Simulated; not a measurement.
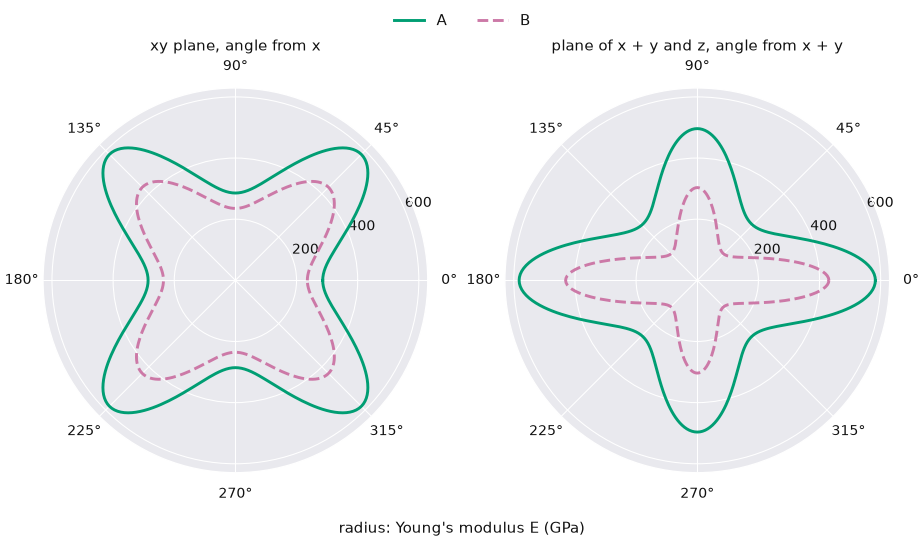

The figure compares two calculations of the directional Young's modulus. The first is for ZrO₂, space group P4_2/nmc (No. 137).

Structure:
```yaml
crystal:
  lattice:
    - [3.48036, 0.00000, 0.00000]
    - [0.00000, 3.48036, 0.00000]
    - [0.00000, 0.00000, 4.93734]
  atoms:
    - { symbol: Zr, position: [0.00000, 0.00000, 0.00000] }
    - { symbol: Zr, position: [0.50000, 0.50000, 0.50000] }
    - { symbol: O, position: [0.00000, 0.50000, 0.22996] }
    - { symbol: O, position: [0.00000, 0.50000, 0.72996] }
    - { symbol: O, position: [0.50000, 0.00000, 0.27004] }
    - { symbol: O, position: [0.50000, 0.00000, 0.77004] }
```

Method: elastic stress-strain coefficients at zero temperature from small strains of the given cell, Voigt order xx yy zz yz xz xy, Cartesian axes of the cell vectors; plane waves with PAW datasets, Γ-centred k mesh. Level: PBE, no spin polarisation.

```tsv
setting	value
wave cutoff	420 eV
k mesh	8×8×6
occupations	fixed
ions	relaxed
strain amplitude	0.002
```

In the second, the cell is expanded by 11.3 % in volume, to 11.10 Å³/atom, with its shape relaxed. The second calculation uses k mesh 6×6×6.

Which of A and B is the second calculation, and what did the change do?

B. The bulk modulus falls from 333.1 to 203.0 GPa (−39 %), the shear modulus falls from 124.6 to 78.0 GPa (−37 %), the least Young's modulus over all directions falls from 225.4 to 115.3 GPa (−49 %) and the largest falls from 582.7 to 430.6 GPa (−26 %). The shift of the bulk modulus amounts to a pressure derivative K′ = −d ln K/d ln V of 4.62.

Of two timed runs behind this (PBE elastic-constant; inputs of 6 atoms), the shorter took 1.8 min of wall time and the longer 2.6 min, on one thread of AMD EPYC 9R45 (Zen 5). Launch command: `dft run input.yaml --threads 1 --pin off --max-ram 3072MiB --backend cpu --events-out ev --progress --plain --runs-dir out`. The hosts were shared with other jobs. The program was a development build.
